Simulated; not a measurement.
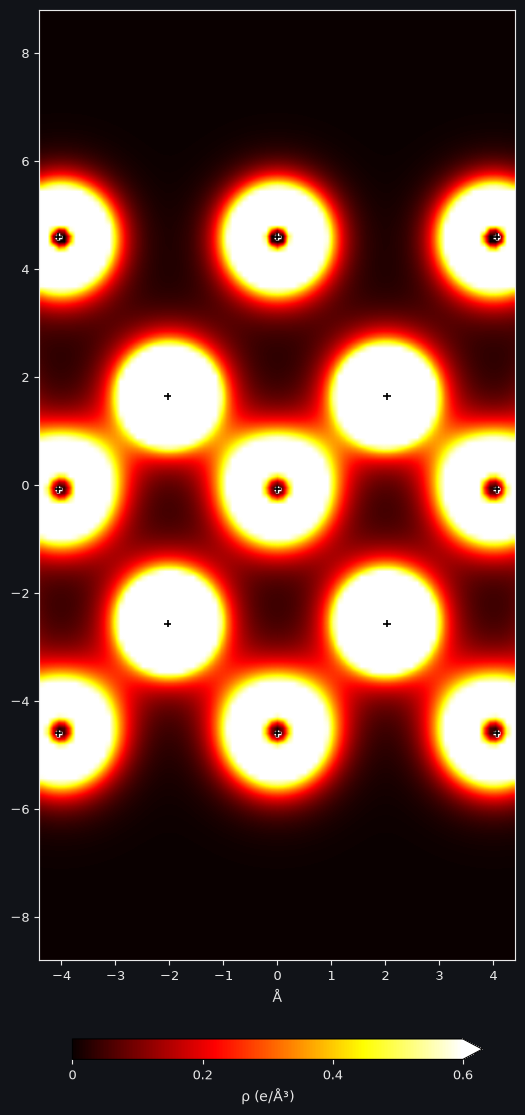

The valence pseudo-density on a plane through atoms (crosses mark nuclei in the plane).

Level of theory: DFT PBEsol, scalar-relativistic, plane waves, PAW.

Candidates:
A. Mn₃Cu, a = 4.01 Å, b = 4.01 Å, c = 5.68 Å, α = 90.00°, β = 90.00°, γ = 90.00°. Space group Fm-3m; started from the BiF3 (D0_3) prototype, which need not be the ambient phase; computed pressure about −3 GPa in this cell; spin-polarised.
B. Sn₄S₄Cl (slab), a = 4.06 Å, b = 5.74 Å, c = 25.09 Å, α = 90.00°, β = 90.00°, γ = 90.00°. Not relaxed (largest force component 1.4 eV/Å); spin-polarised.

Which system is this?

Candidate B: Sn₄S₄Cl on the (010) plane of the calculation cell, a cut from vacuum to vacuum, which holds S, Sn and Cl. Sn–S (2.66 Å): ρ at the midpoint is about 0.36 e/Å³. Sn–Cl (3.58 Å): the density is about 0.07 e/Å³ at the midpoint.

Cost: of two timed runs behind this (PBEsol single point), the shorter needed 69 s of wall time and the longer 8.5 min, on 1 to 4 threads of Intel Xeon Platinum 8259CL (Skylake/Cascade Lake) or Intel Xeon at 2.5 GHz (Skylake/Cascade Lake). Shared hosts; development build.
